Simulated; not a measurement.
The structure in question:

```xyz
25
Lattice="0.0000 -6.3830 6.7579 0.0000 -6.3830 -6.7579 7.3704 6.3830 0.0000" Properties=species:S:1:pos:R:3 pbc="T T T"
Zr    1.9576   -5.2257    3.9236
Zr    0.0045   -8.5085   -2.7646
Zr    3.7169   -2.0869    3.9935
Zr    1.8322   -5.3335   -2.7208
Zr    0.0035   -8.6217    3.9151
Zr    5.4201   -5.2251   -2.8345
Zr    3.6613   -2.0867   -2.7650
Zr    5.5460    1.0488   -2.7211
S     3.6410   -4.2103   -4.2508
S     1.8206   -7.4036    2.5592
S     5.5313   -1.0381   -4.2188
S     3.7372   -4.2103    2.5076
S     1.8469   -1.0374    2.5394
S     0.0041   -4.2931   -4.2543
S     5.5575   -1.0207    2.5597
S     0.0044   -4.2507    2.5523
S     1.8641   -9.5630   -1.3209
S     0.0038   -6.3990   -1.2758
S     3.6993   -6.3570   -1.2988
S     1.8244   -3.1716   -1.3153
S     0.0030   -6.3601    5.3998
S     5.5141   -3.1794   -1.3215
S     3.6784    0.0255   -1.2988
S     5.5532    3.2104   -1.3152
H     0.0000    0.0000    0.0000
```

**Work out the structure from the coordinates.**

Its composition is Zr8HS16. In the cell are 8 Zr, 1 H, 16 S, which makes 1 formula unit. The coordination shell of Zr holds six S in a distorted octahedral arrangement at 2.49 to 2.71 Å. Each H atom is coordinated by one S at 1.36 Å. Some metal-metal contacts may not be counted. The contacts within bonding distance build Zr8HS16 layers parallel to (1-10).

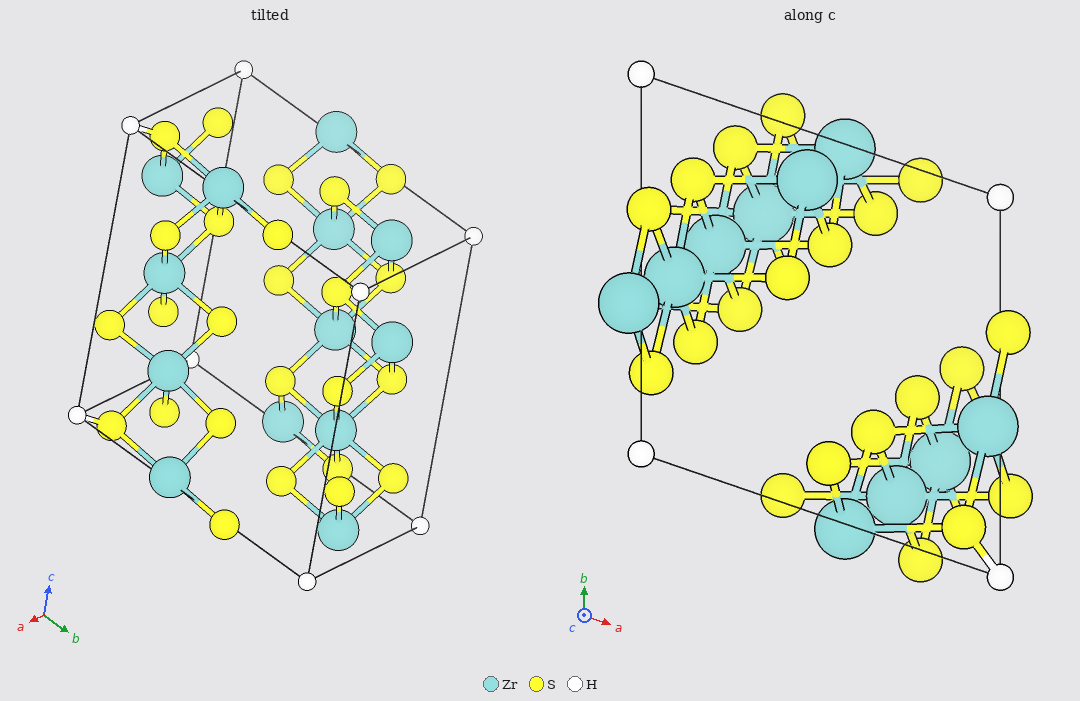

The image is a ball-and-stick drawing of a crystal, viewed slightly off an axis and along the c axis. The edges of the simulation cell are marked. Colours: zirconium light teal, hydrogen white, sulfur yellow.

Origin of the cell: a structure listed in the Materials Project, repeated into a supercell with a point defect put in. Later steps of the study changed the cell or its atoms. The program was used for an electronic-structure calculation on it.

A run of the PBE path search behind this (25 atoms in its input) needed 8.3 min of wall time on 4 threads of Intel Xeon Platinum 8259CL (Skylake/Cascade Lake), with a peak memory of 2.7 GiB. Command: `dft run input.yaml --threads 4 --pin off --max-ram 8192MiB --backend cpu --events-out ev --progress --plain --runs-dir out`. The host was shared, and the program was a development build.
